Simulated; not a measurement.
Run report: SrSnO3, band-structure calculation (part 2 of 2)

The same run, continued: SrSnO3 (Pnma, 20 atoms in the cell); DFT PBE, spin-orbit coupling, plane waves, PAW; cutoff 420 eV, 6×4×6 k-mesh, Gaussian smearing of 0.02 eV. The structure derives from an entry of the Crystallography Open Database.

Geometry of the input (Å; fractional positions):
```
5.8102  0.0000  0.0000
0.0000  8.1788  0.0000
0.0000  0.0000  5.7753
Sr 0.0331  0.2500  0.9928
Sr 0.9669  0.7500  0.0072
Sr 0.4669  0.7500  0.4928
Sr 0.5331  0.2500  0.5072
Sn 0.5000  0.0000  0.0000
Sn 0.5000  0.5000  0.0000
Sn 0.0000  0.0000  0.5000
Sn 0.0000  0.5000  0.5000
O  0.4811  0.2500  0.0745
O  0.5189  0.7500  0.9255
O  0.0189  0.7500  0.5745
O  0.9811  0.2500  0.4255
O  0.2863  0.0393  0.7128
O  0.7137  0.5393  0.2872
O  0.2137  0.9607  0.2128
O  0.7863  0.4607  0.7872
O  0.7137  0.9607  0.2872
O  0.2863  0.4607  0.7128
O  0.7863  0.0393  0.7872
O  0.2137  0.5393  0.2128
```

### Output, continued
```
  k-point 1: bands = ["-23.2976", "-23.2976", "-23.2847", "-23.2847", "-23.2741", "-23.2741", "-23.2634", "-23.2634", "-11.8488", "-11.8488", "-11.8277", "-11.8277", "-11.8240", "-11.8240", "-11.7772", "-11.7772", "-11.6761", "-11.6761", "-11.6019", "-11.6019", "-11.6009", "-11.6009", "-11.5906", "-11.5906", "-10.8184", "-10.8184", "-10.8081", "-10.8081", "-10.8034", "-10.8034", "-10.7848", "-10.7848", "-10.7133", "-10.7133", "-10.6156", "-10.6156", "-10.6121", "-10.6121", "-10.5996", "-10.5996",
      "-10.4927", "-10.4927", "-10.4767", "-10.4767", "-10.4696", "-10.4696", "-10.4587", "-10.4587", "-8.6625", "-8.6625", "-8.2131", "-8.2131", "-8.0496", "-8.0496", "-7.7793", "-7.7793", "-7.6342", "-7.6342", "-7.6131", "-7.6131", "-7.5122", "-7.5122", "-7.3195", "-7.3195", "-6.9590", "-6.9590", "-6.5735", "-6.5735", "-6.3763", "-6.3763", "-6.2377", "-6.2377", "-6.0029", "-6.0029", "-5.8794", "-5.8794", "-5.7907", "-5.7907", "-5.5705", "-5.5705",
      "-4.9940", "-4.9940", "-4.9319", "-4.9319", "-4.9049", "-4.9049", "-4.8483", "-4.8483", "-4.7782", "-4.7782", "-4.6845", "-4.6845", "-4.6374", "-4.6374", "-4.5869", "-4.5869", "0.7123", "0.7123", "2.4497", "2.4497", "3.3829", "3.3829", "4.1164", "4.1164", "4.4946", "4.4946", "4.7512", "4.7512", "4.8095", "4.8095", "4.8880", "4.8880", "5.3641", "5.3641", "6.1341", "6.1341", "6.5138", "6.5138", "6.6193", "6.6193",
      "6.7567", "6.7567", "6.8876", "6.8876", "6.9286", "6.9286", "7.3567", "7.3567", "7.4790", "7.4790", "7.5078", "7.5078", "7.6293", "7.6293", "7.6350", "7.6350", "7.7693", "7.7693", "7.8615", "7.8615", "7.8913", "7.8913", "7.9286", "7.9286", "7.9584", "7.9584", "7.9685", "7.9685", "8.0791", "8.0791", "8.1126", "8.1126", "8.1579", "8.1579", "8.1927", "8.1927", "8.2613", "8.2613", "8.3409", "8.3409",
      "8.4007", "8.4007", "8.5702", "8.5702", "8.6100", "8.6100", "8.6612", "8.6612", "10.8255", "10.8255", "13.4963", "13.4963", "14.6836", "14.6836", "14.7149", "14.7149", "14.9369", "14.9369", "14.9771", "14.9771", "15.4834", "15.4834", "15.7125", "15.7125", "16.1254", "16.1254", "16.1444", "16.1444", "16.4917", "16.4917", "16.7183", "16.7183", "16.7637", "16.7637", "16.9031", "16.9031", "16.9260", "16.9260", "16.9806", "16.9806",
      "17.0360", "17.0360", "17.1361", "17.1361", "17.4551", "17.4551", "17.7343", "17.7343"]
  k-point 2: bands = ["-23.2925", "-23.2925", "-23.2813", "-23.2813", "-23.2776", "-23.2776", "-23.2677", "-23.2677", "-11.8307", "-11.8307", "-11.7901", "-11.7901", "-11.7789", "-11.7789", "-11.7757", "-11.7757", "-11.6554", "-11.6554", "-11.6466", "-11.6466", "-11.6460", "-11.6460", "-11.6069", "-11.6069", "-10.8095", "-10.8095", "-10.7924", "-10.7924", "-10.7808", "-10.7808", "-10.7796", "-10.7796", "-10.6893", "-10.6893", "-10.6741", "-10.6741", "-10.6736", "-10.6736", "-10.6235", "-10.6235",
      "-10.4871", "-10.4871", "-10.4754", "-10.4754", "-10.4716", "-10.4716", "-10.4628", "-10.4628", "-8.6169", "-8.6169", "-8.2942", "-8.2942", "-8.1171", "-8.1171", "-7.7826", "-7.7826", "-7.7362", "-7.7362", "-7.7115", "-7.7115", "-7.3476", "-7.3476", "-7.0634", "-7.0634", "-6.7226", "-6.7226", "-6.6218", "-6.6218", "-6.4904", "-6.4904", "-6.4162", "-6.4162", "-5.9465", "-5.9465", "-5.8753", "-5.8753", "-5.7771", "-5.7771", "-5.6640", "-5.6640",
      "-4.9543", "-4.9543", "-4.9303", "-4.9303", "-4.8704", "-4.8704", "-4.8233", "-4.8233", "-4.7871", "-4.7871", "-4.6830", "-4.6830", "-4.6449", "-4.6449", "-4.5829", "-4.5829", "1.1247", "1.1247", "2.5196", "2.5196", "2.7190", "2.7190", "3.6461", "3.6461", "4.5411", "4.5411", "4.7603", "4.7603", "5.1726", "5.1726", "5.3599", "5.3599", "6.1729", "6.1729", "6.2416", "6.2416", "6.3101", "6.3101", "6.4299", "6.4299",
      "6.5460", "6.5460", "6.9149", "6.9149", "6.9236", "6.9236", "6.9755", "6.9755", "7.1229", "7.1229", "7.2023", "7.2023", "7.3674", "7.3674", "7.6625", "7.6625", "7.7233", "7.7233", "7.7492", "7.7492", "7.8203", "7.8203", "7.8871", "7.8871", "7.8982", "7.8982", "7.9670", "7.9670", "8.1305", "8.1305", "8.1727", "8.1727", "8.2004", "8.2004", "8.2179", "8.2179", "8.2817", "8.2817", "8.3242", "8.3242",
      "8.4452", "8.4452", "8.5230", "8.5230", "8.5381", "8.5381", "8.6313", "8.6313", "11.5397", "11.5397", "13.6485", "13.6485", "13.8574", "13.8574", "14.8062", "14.8062", "15.1763", "15.1763", "15.4845", "15.4845", "15.7398", "15.7398", "15.8785", "15.8785", "16.0476", "16.0476", "16.3319", "16.3319", "16.3424", "16.3424", "16.6402", "16.6402", "16.9312", "16.9312", "16.9802", "16.9802", "17.0782", "17.0782", "17.1478", "17.1478",
      "17.3176", "17.3176", "17.3312", "17.3312", "17.5427", "17.5427", "17.6405", "17.6405"]
  k-point 47: bands = ["-23.2795", "-23.2795", "-23.2795", "-23.2795", "-23.2795", "-23.2795", "-23.2795", "-23.2795", "-11.7922", "-11.7922", "-11.7922", "-11.7922", "-11.7917", "-11.7917", "-11.7917", "-11.7917", "-11.6438", "-11.6438", "-11.6438", "-11.6438", "-11.6424", "-11.6424", "-11.6424", "-11.6424", "-10.7914", "-10.7914", "-10.7914", "-10.7914", "-10.7904", "-10.7904", "-10.7904", "-10.7904", "-10.6770", "-10.6770", "-10.6770", "-10.6770", "-10.6724", "-10.6724", "-10.6724", "-10.6724",
      "-10.4767", "-10.4767", "-10.4767", "-10.4767", "-10.4699", "-10.4699", "-10.4699", "-10.4699", "-8.1389", "-8.1389", "-8.1389", "-8.1389", "-8.1339", "-8.1339", "-8.1339", "-8.1339", "-7.6766", "-7.6766", "-7.6766", "-7.6766", "-7.6639", "-7.6639", "-7.6639", "-7.6639", "-6.4278", "-6.4278", "-6.4278", "-6.4278", "-6.4265", "-6.4265", "-6.4265", "-6.4265", "-5.8618", "-5.8618", "-5.8618", "-5.8618", "-5.8189", "-5.8189", "-5.8189", "-5.8189",
      "-4.8851", "-4.8851", "-4.8851", "-4.8851", "-4.8752", "-4.8752", "-4.8752", "-4.8752", "-4.6645", "-4.6645", "-4.6645", "-4.6645", "-4.6416", "-4.6416", "-4.6416", "-4.6416", "2.8318", "2.8318", "2.8318", "2.8318", "2.8319", "2.8319", "2.8319", "2.8319", "4.7298", "4.7298", "4.7298", "4.7298", "4.7915", "4.7915", "4.7915", "4.7915", "6.2336", "6.2336", "6.2336", "6.2336", "6.2649", "6.2649", "6.2649", "6.2649",
      "6.4485", "6.4485", "6.4485", "6.4485", "6.4660", "6.4660", "6.4660", "6.4660", "7.2751", "7.2751", "7.2751", "7.2751", "7.2908", "7.2908", "7.2908", "7.2908", "7.7852", "7.7852", "7.7852", "7.7852", "7.7900", "7.7900", "7.7900", "7.7900", "7.9371", "7.9371", "7.9371", "7.9371", "7.9403", "7.9403", "7.9403", "7.9403", "8.0614", "8.0614", "8.0614", "8.0614", "8.0687", "8.0687", "8.0687", "8.0687",
      "8.5190", "8.5190", "8.5190", "8.5190", "8.5215", "8.5215", "8.5215", "8.5215", "14.0128", "14.0128", "14.0128", "14.0128", "14.0198", "14.0198", "14.0198", "14.0198", "16.1910", "16.1910", "16.1910", "16.1910", "16.2302", "16.2302", "16.2302", "16.2302", "16.7246", "16.7246", "16.7246", "16.7246", "16.7363", "16.7363", "16.7363", "16.7363", "16.9727", "16.9727", "16.9727", "16.9727", "16.9985", "16.9985", "16.9985", "16.9985",
      "17.5372", "17.5372", "17.5372", "17.5372", "17.6068", "17.6068", "17.6068", "17.6068"]
--- Löwdin populations: 20 sites ---
  site symbol       q [e]
     0     Sr      8.2201
     1     Sr      8.2201
     2     Sr      8.2201
     3     Sr      8.2201
     4     Sn     12.4714
     5     Sn     12.4714
     6     Sn     12.4714
     7     Sn     12.4714
     8      O      6.9752
     9      O      6.9752
    10      O      6.9752
    11      O      6.9752
    12      O      6.9749
    13      O      6.9749
    14      O      6.9749
    15      O      6.9749
    16      O      6.9749
    17      O      6.9749
    18      O      6.9749
    19      O      6.9749
  spilling = 0.009132 (of n_electrons = 168.000000)
```

### File populations.tsv
```
# site	symbol	l	j	q
# orbitals = lowdin
# n_electrons = 168.000000
# spilling = 0.009132
0	Sr	0_4S	0.5	1.951433
0	Sr	0_5S	0.5	0.297027
0	Sr	1_4P	0.5	1.990902
0	Sr	1_4P	1.5	3.980705
1	Sr	0_4S	0.5	1.951433
1	Sr	0_5S	0.5	0.297027
1	Sr	1_4P	0.5	1.990902
1	Sr	1_4P	1.5	3.980705
2	Sr	0_4S	0.5	1.951433
2	Sr	0_5S	0.5	0.297027
2	Sr	1_4P	0.5	1.990902
2	Sr	1_4P	1.5	3.980705
3	Sr	0_4S	0.5	1.951433
3	Sr	0_5S	0.5	0.297027
3	Sr	1_4P	0.5	1.990902
3	Sr	1_4P	1.5	3.980705
4	Sn	0_5S	0.5	0.910566
4	Sn	1_5P	0.5	0.540006
4	Sn	1_5P	1.5	1.028114
4	Sn	2_4D	1.5	3.997272
4	Sn	2_4D	2.5	5.995481
5	Sn	0_5S	0.5	0.910566
5	Sn	1_5P	0.5	0.540006
5	Sn	1_5P	1.5	1.028114
5	Sn	2_4D	1.5	3.997272
5	Sn	2_4D	2.5	5.995481
6	Sn	0_5S	0.5	0.910566
6	Sn	1_5P	0.5	0.540006
6	Sn	1_5P	1.5	1.028114
6	Sn	2_4D	1.5	3.997272
6	Sn	2_4D	2.5	5.995481
7	Sn	0_5S	0.5	0.910566
7	Sn	1_5P	0.5	0.540006
7	Sn	1_5P	1.5	1.028114
7	Sn	2_4D	1.5	3.997272
7	Sn	2_4D	2.5	5.995481
8	O	0_2S	0.5	1.772167
8	O	1_2P	0.5	1.739049
8	O	1_2P	1.5	3.463947
9	O	0_2S	0.5	1.772167
9	O	1_2P	0.5	1.739049
9	O	1_2P	1.5	3.463947
10	O	0_2S	0.5	1.772167
10	O	1_2P	0.5	1.739049
10	O	1_2P	1.5	3.463947
11	O	0_2S	0.5	1.772167
11	O	1_2P	0.5	1.739049
11	O	1_2P	1.5	3.463947
12	O	0_2S	0.5	1.772589
12	O	1_2P	0.5	1.738823
12	O	1_2P	1.5	3.463481
13	O	0_2S	0.5	1.772589
13	O	1_2P	0.5	1.738823
13	O	1_2P	1.5	3.463481
14	O	0_2S	0.5	1.772589
14	O	1_2P	0.5	1.738823
14	O	1_2P	1.5	3.463481
15	O	0_2S	0.5	1.772589
15	O	1_2P	0.5	1.738823
15	O	1_2P	1.5	3.463481
16	O	0_2S	0.5	1.772589
16	O	1_2P	0.5	1.738823
16	O	1_2P	1.5	3.463481
17	O	0_2S	0.5	1.772589
17	O	1_2P	0.5	1.738823
17	O	1_2P	1.5	3.463481
18	O	0_2S	0.5	1.772589
18	O	1_2P	0.5	1.738823
18	O	1_2P	1.5	3.463481
19	O	0_2S	0.5	1.772589
19	O	1_2P	0.5	1.738823
19	O	1_2P	1.5	3.463481
```

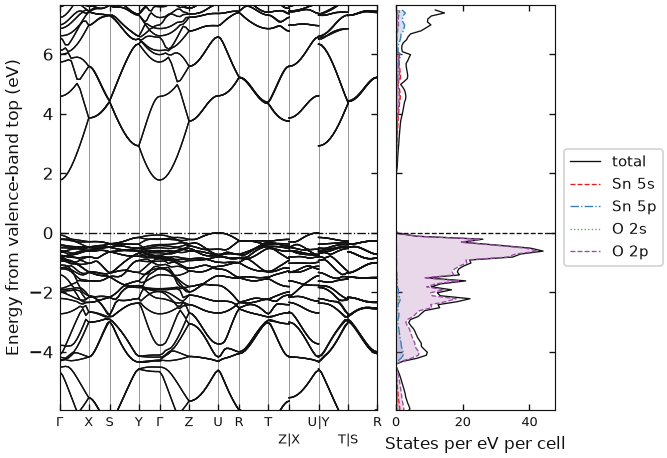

**Figure 1.** Band structure along Γ–X–S–Y–Γ–Z–U–R–T–Z|X–U|Y–T|S–R and density of states (projected on Löwdin-orthogonalised atomic shells), with energies from the valence-band top. There is a gap of 1.77 eV on this path, indirect, from U to Γ.

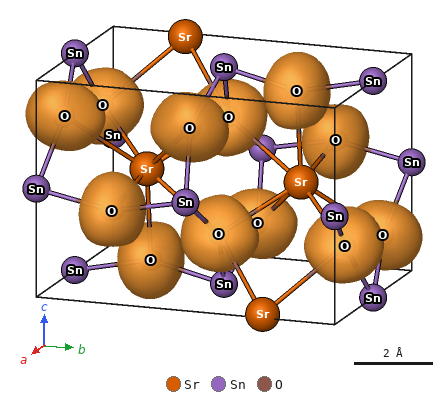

**Figure 2.** Isosurface of the electron localisation function at 0.6 (orange), seen slightly off an axis. Core shells and regions of very low density are left out. Sticks mark near contacts. The outline is the cell set on symmetry axes. Values along some short contacts: Sn–O (2.09 Å): the ELF is about 0.25 at the midpoint. In a PAW calculation such maps are meaningful between the atoms, not at the nuclei.

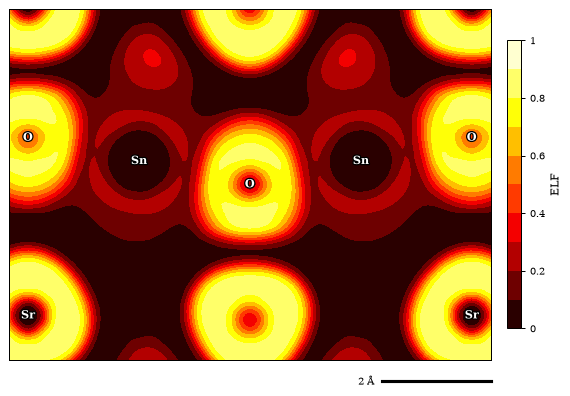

**Figure 3.** Electron localisation function on the (100) plane of the conventional cell. Sn–O (2.09 Å): the ELF is about 0.25 at the midpoint. The strong features right at Sr lie inside the PAW spheres (semicore, d or f shells) and say nothing about bonding.

### Summary

| quantity | value |
| --- | --- |
| outcome | converged |
| space group (tolerance 0.01 Å) | Pnma (62) |
| electrons treated | 168 |
| free energy | −45108.2747 eV |
| Fermi energy | 9.676 eV |
| gap on the k-point mesh | 1.77 eV |
| gap on the band path | 1.77 eV |
| net moment of the cell | 0.00 μB |
| integrated absolute moment | 0.00 μB |
| pressure | 0.02 GPa |
| largest force (length of the vector) | 0.001 eV/Å |
| hardware | 8 threads of Intel Xeon @ 2.50GHz (Skylake/Cascade Lake), 64 GiB of memory available, shared host |
| wall time | 6 min (CPU time 47 min) |
| peak memory | 12 GiB |
